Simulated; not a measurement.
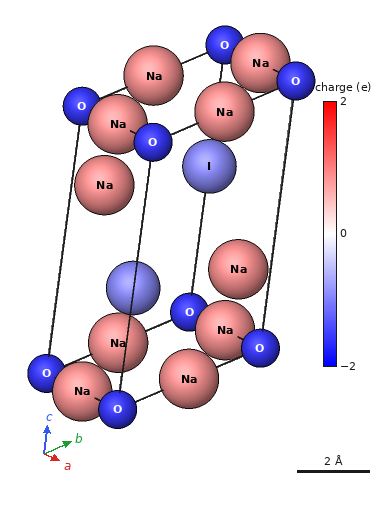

Crystal structure, spheres-only style, seen slightly off an axis. The parallelepiped is the simulation cell. The atoms of this Na₄I₂O cell are coloured by their Bader charge.

Computational set-up: DFT, PAW plane waves, PBE, a 420 eV plane-wave basis, a 6×6×6 mesh of k-points, cold smearing of 0.16 eV, no spin polarisation.

Q: Who donates electrons here and who accepts them?

A: Most positive: Na; most negative: O. Charges: about Na +0.8 e; I -0.9 e; O -1.6 e.

Note that this is a structure as deposited in the Crystallography Open Database, scaled to 97.1 % of the listed volume, and that it hasn't been relaxed. The program was used for an electronic-structure calculation on it.

Run time: the run behind this (7 atoms in its input) took 71 s on one thread (processor not recorded). The program was a development build.
